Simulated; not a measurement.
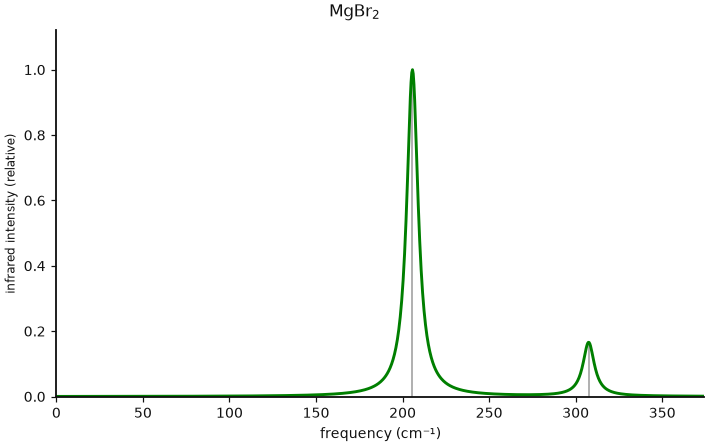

Plotted: infrared spectrum of the zone-centre phonons for MgBr₂, space group P-3m1 (No. 164). Lines are broadened by Lorentzians of 8 cm⁻¹ full width; the spectrum is scaled to its strongest line. These are zero-field (TO) frequencies; inactive modes don't show.

Starting cell:
```
CELL_PARAMETERS angstrom
3.82116 0.00000 0.00000
-1.91058 3.30922 0.00000
0.00000 0.00000 6.72119
ATOMIC_POSITIONS crystal
Mg 0.00000 0.00000 0.00000
Br 0.33333 0.66667 0.22365
Br 0.66667 0.33333 0.77635
```

Method: infrared-active and silent optical phonons at the zone centre of an insulator with atoms at rest in the given cell, intensity summed over the level, zero macroscopic field, imaginary frequencies are negative; PAW. Level: PBEsol, no spin polarisation.

| setting | value |
| --- | --- |
| wave cutoff | 420 eV |
| k mesh | 9×9×4 |
| occupations | fixed |
| volume relative to the relaxed cell | 1.02 |

Which are the strongest infrared lines?

Answer. The strongest infrared line is at 205.7 cm⁻¹, followed by 307.5 (16 % of it).

Note: odd k mesh can miss points on the zone edge.

Timing: the PBEsol phonon run behind this took 1.7 min (wall time) on one thread (processor not recorded). The program was a development build.
